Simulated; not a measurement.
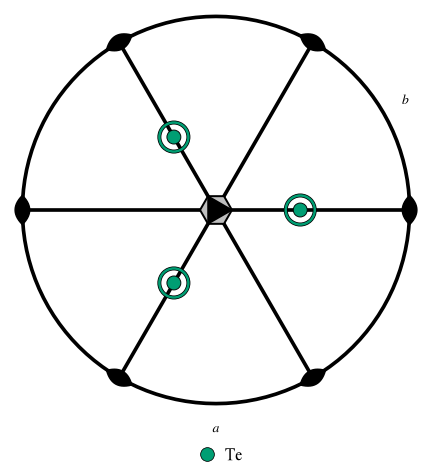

Directions from one molybdenum atom at (0, 0, 0) to its bonded neighbours, in stereographic projection down c (filled: above the plane of the page or in it, open: below). Crystal: Te₂Mo, the geometry relaxed at fixed volume with DFT PBE+D3(BJ), scalar-relativistic, plane waves, PAW. Symmetry computed with spglib at a tolerance of 0.002 Å; standard conventional cell.

Neighbours are counted up to 3.44 Å for Te. The symmetry elements of the site are drawn in: heavy lines are mirror planes (a heavy rim: a mirror in the plane of the page); lens, triangle, square and hexagon are 2-, 3-, 4- and 6-fold axes, a lens in an open square is −4, a triangle in an open hexagon −6; thin dashed diameters join the ends of axes that lie in the page; a small open circle marks inversion.

```yaml
crystal:
  lattice:
    - [3.41053, 0.00000, 0.00000]
    - [-1.70527, 2.95361, 0.00000]
    - [0.00000, 0.00000, 7.28648]
  atoms:
    - { symbol: Te, position: [0.33333, 0.66667, 0.74828] }
    - { symbol: Te, position: [0.33333, 0.66667, 0.25172] }
    - { symbol: Mo, position: [0.00000, 0.00000, 0.00000] }
```

**How many neighbours are there, and at what angles?**

6: 6 Te at 2.69 Å. Angles between bonds: 79° (6×), 86° (3×), 137° (6×).

**What is the site's symmetry in the crystal?**

Point group -6m2 (D3h), order 12: one −6 axis, three twofold axes, four mirror planes. In No. 187, P-6m2 this is Wyckoff position 1a.

Run time: the PBE+D3(BJ) fixed-volume relaxation behind this (3 atoms in its input) took 48 s of wall time on one thread of Arm Neoverse V2. Launch command: `dft run input.yaml --threads 1 --pin off --max-ram 2560MiB --backend cpu --events-out ev --progress --plain --runs-dir out`. The host was shared, and the program was a development build.
